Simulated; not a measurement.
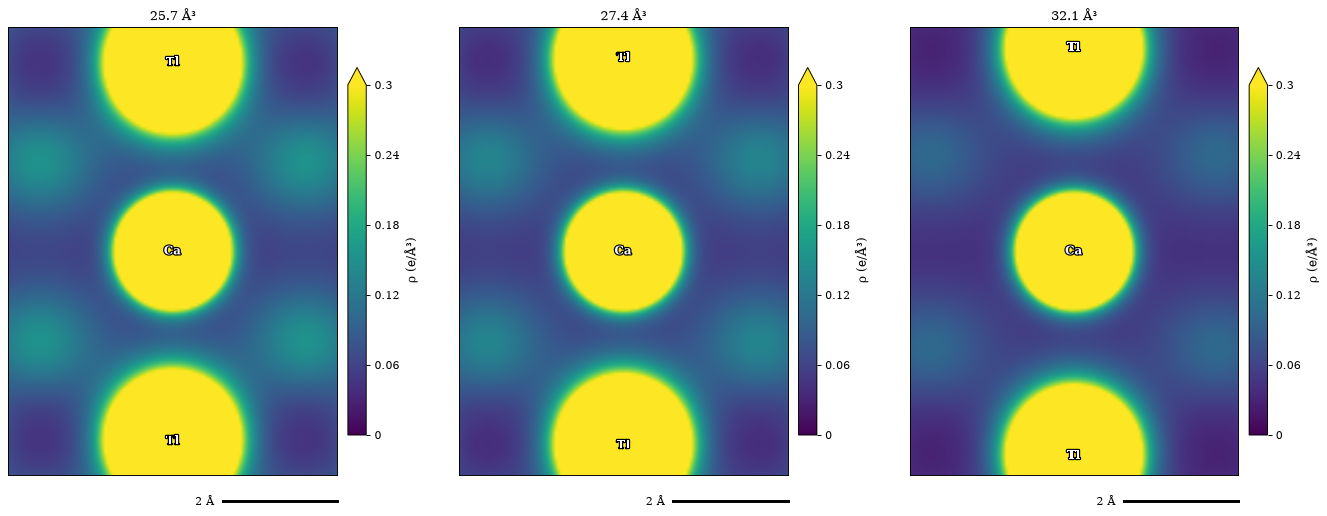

CaTl₃. The valence charge density (pseudo) of cells scaled evenly to different volumes (given per atom above each panel), on the (101) plane of each (indices in the axes of the cell below), at one length scale and on one colour scale.

Computed without spin polarisation.

All numbers below come from DFT PBE, scalar-relativistic, plane waves, PAW.

In a PAW calculation such maps are meaningful between the atoms, not at the nuclei.

The largest cell:

```
Ca Tl
1.0
     5.04615    0.00000    0.00000
     0.00000    5.04615    0.00000
     0.00000    0.00000    5.04615
Ca Tl
1 3
Cartesian
  0.0000 0.0000 0.0000
  0.0000 2.5231 2.5231
  2.5231 0.0000 2.5231
  2.5231 2.5231 0.0000
```

| volume (Å³/atom) | Ca–Tl contact in the plane (Å) | ρ at its midpoint (e/Å³) | pressure (GPa) | 
| --- | --- | --- | --- |
| 25.70 | 3.312 | 0.113 | 5.5 | 
| 27.45 | 3.386 | 0.102 | 2.2 | 
| 29.20 | 3.457 | ? | ? | 
| 32.12 | 3.568 | 0.080 | −2.3 | 

What values belong in the row with question marks?

Over the known rows ln ρ falls by 1.35 per Å of Ca–Tl distance (a least-squares line), which gives 0.093 e/Å³ at 3.457 Å; the calculation gives 0.092 e/Å³. For the pressure, a straight line in volume between the neighbouring rows gives 0.5 GPa; the calculation gives 0.0, lower because pressure rises ever faster on compression.

Time and hardware: 4 timed runs behind this (PBE single point; inputs of 4 atoms) needed 11 to 58 s of wall time each, on one thread of Arm Neoverse V1. Launch command: `dft run input.yaml --threads 1 --pin off --max-ram 2560MiB --backend cpu --events-out ev --progress --plain --runs-dir out`. The hosts were shared, and the program was a development build.
